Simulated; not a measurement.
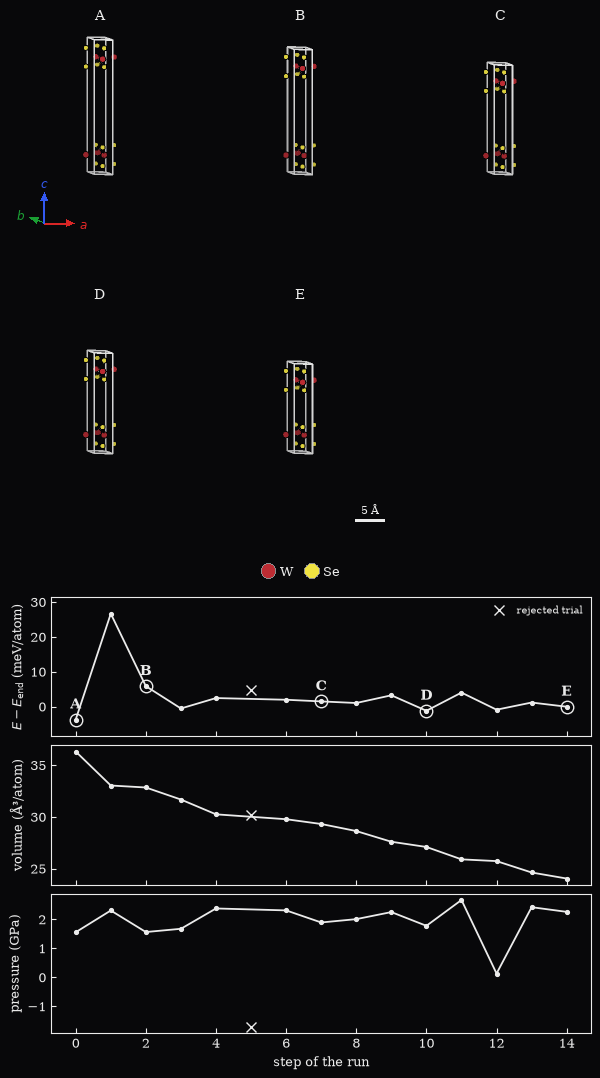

Frames of a relaxation of solid WSe2 (set up in P-3m1), marked on the history of the run. A ball-and-stick model of the cell of the calculation, seen slightly off an axis.

Case: relaxed at 2 GPa.

Theory: DFT PBEsol, scalar-relativistic, plane waves, PAW. (plane-wave cutoff 420 eV; k-point mesh 12 × 12 × 2; occupations gaussian; smearing width 0.02 eV; target pressure 2 GPa; no spin polarisation; cell and atoms relaxed; force threshold 0.008 eV/Å; at most 50 steps)

**Describe the path.**

The run was cut off at its time limit before the relaxation converged, so the last structure is only a point on the way. The largest moves relative to the cell, 1.50 Å, are those of Se atoms. By element the largest moves are Se 1.50 Å, W 0.93 Å. Cell: a = b 3.250 → 3.243 Å (−0.2 %), c 23.831 → 15.848 Å (−33.5 %). Volume −33.8 %. Near-neighbour distances that change, for instance: Se–W 2.506 → 2.511 Å. The space group stays P-3m1 (No. 164). Over 13 accepted moves (14 points after the start) the energy rises by 3.7 meV per atom. With the target pressure of 2 GPa, the enthalpy E + pV changes by −150 meV per atom. The largest force component goes from 0.35 to 0.17 eV/Å. Pressure: 1.56 GPa at the start and 2.26 GPa at the end. The line search rejected the trial step at point 5 of the run, counted from 0. Cost: 8.5 min on 1 thread of Intel(R) Xeon(R) Platinum 8259CL CPU @ 2.50GHz (Skylake/Cascade Lake), on a shared host, peak memory 0.74 GiB. From step 0 to 2: Se atoms move most (0.33 Å), volume −9.6 %, energy +9.6 meV per atom. From step 2 to 7: Se atoms move most (0.48 Å), volume −10.7 %, energy −4.4 meV per atom. From step 7 to 10: Se atoms move most (0.40 Å), volume −7.6 %, energy −2.7 meV per atom. From step 10 to 14: Se atoms move most (0.52 Å), volume −11.3 %, energy +1.2 meV per atom.

```json
{"step": "0", "E − E(0), meV/atom": "0.00", "largest force component, eV/Å": "0.3464", "pressure, GPa": "1.56", "volume, Å³/atom": "36.329", "note": ""}
{"step": "1", "E − E(0), meV/atom": "30.37", "largest force component, eV/Å": "0.4684", "pressure, GPa": "2.31", "volume, Å³/atom": "33.047", "note": ""}
{"step": "2", "E − E(0), meV/atom": "9.57", "largest force component, eV/Å": "0.2146", "pressure, GPa": "1.57", "volume, Å³/atom": "32.855", "note": ""}
{"step": "3", "E − E(0), meV/atom": "3.17", "largest force component, eV/Å": "0.0979", "pressure, GPa": "1.68", "volume, Å³/atom": "31.690", "note": ""}
{"step": "4", "E − E(0), meV/atom": "6.16", "largest force component, eV/Å": "0.2921", "pressure, GPa": "2.38", "volume, Å³/atom": "30.261", "note": ""}
{"step": "5", "E − E(0), meV/atom": "8.57", "largest force component, eV/Å": "0.6726", "pressure, GPa": "-1.71", "volume, Å³/atom": "30.204", "note": "rejected"}
{"step": "6", "E − E(0), meV/atom": "5.67", "largest force component, eV/Å": "0.2725", "pressure, GPa": "2.31", "volume, Å³/atom": "29.789", "note": ""}
{"step": "7", "E − E(0), meV/atom": "5.20", "largest force component, eV/Å": "0.1351", "pressure, GPa": "1.90", "volume, Å³/atom": "29.327", "note": ""}
{"step": "8", "E − E(0), meV/atom": "4.74", "largest force component, eV/Å": "0.1851", "pressure, GPa": "2.01", "volume, Å³/atom": "28.645", "note": ""}
{"step": "9", "E − E(0), meV/atom": "6.95", "largest force component, eV/Å": "0.1462", "pressure, GPa": "2.26", "volume, Å³/atom": "27.611", "note": ""}
{"step": "10", "E − E(0), meV/atom": "2.50", "largest force component, eV/Å": "0.1899", "pressure, GPa": "1.78", "volume, Å³/atom": "27.107", "note": ""}
{"step": "11", "E − E(0), meV/atom": "7.73", "largest force component, eV/Å": "0.2128", "pressure, GPa": "2.67", "volume, Å³/atom": "25.910", "note": ""}
{"step": "12", "E − E(0), meV/atom": "2.81", "largest force component, eV/Å": "0.3316", "pressure, GPa": "0.14", "volume, Å³/atom": "25.741", "note": ""}
{"step": "13", "E − E(0), meV/atom": "4.87", "largest force component, eV/Å": "0.2496", "pressure, GPa": "2.42", "volume, Å³/atom": "24.640", "note": ""}
{"step": "14", "E − E(0), meV/atom": "3.67", "largest force component, eV/Å": "0.1706", "pressure, GPa": "2.26", "volume, Å³/atom": "24.056", "note": ""}
```
